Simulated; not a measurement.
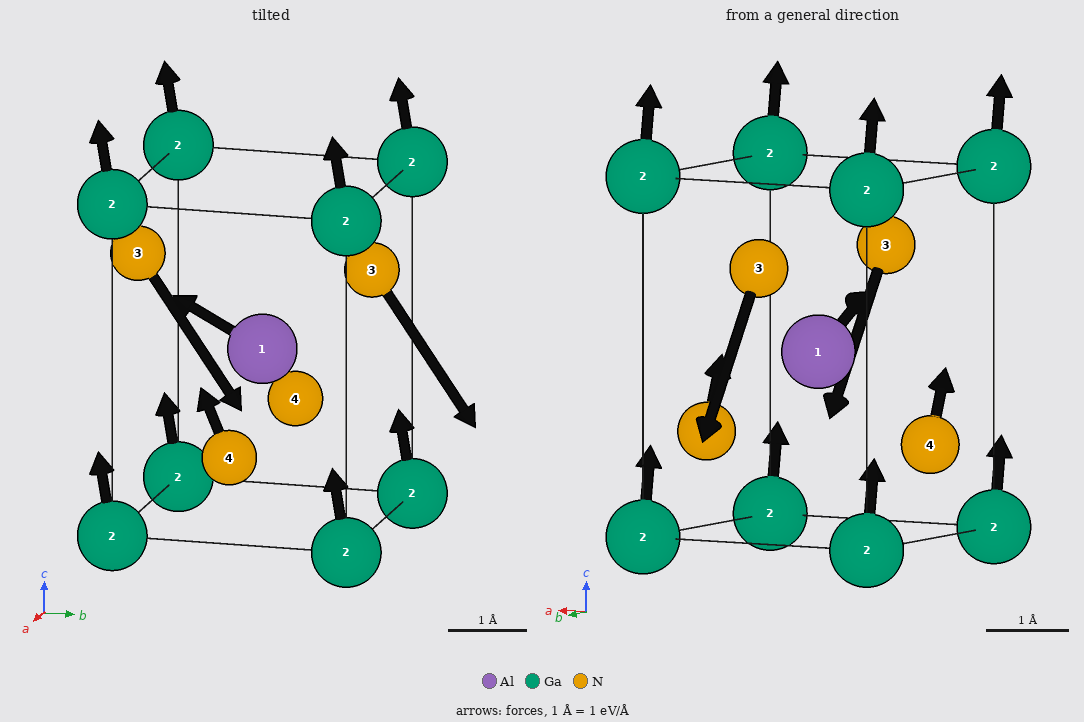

Drawn in the spheres-only manner and seen slightly off an axis and from a general direction. The box is the simulation cell; atoms on or close to its faces, edges and corners are drawn wherever they repeat. The arrows are the computed forces on the atoms.

System: AlGaN₂. Level of theory and settings: DFT r2SCAN, scalar-relativistic, plane waves, PAW, a cutoff energy of 500 eV, an 8×8×6 k-point grid, Gaussian smearing of 0.05 eV, no spin polarisation.

Are the forces small enough to call this converged?

Answer. No. The atoms still feel forces of up to about 2.1 eV/Å, far above a usual threshold of 0.01 to 0.03 eV/Å.

Find the atom with the largest force.

Answer. N3, about 2.1 eV/Å.

What is the average force on each element?

Answer. Mean magnitudes: about Al 0.94 eV/Å, Ga 0.71 eV/Å, N 1.4 eV/Å.

The starting point was a structure listed in the Materials Project. The cell was then strained or its atoms displaced on purpose. The program was used for an electronic-structure calculation on it.

Time and hardware: the r2SCAN single point behind this (4 atoms in its input) needed 10 s of wall time on 2 threads of Intel Xeon Platinum 8259CL (Skylake/Cascade Lake), with a peak memory of 0.57 GiB. The host was shared, and the program was a development build.
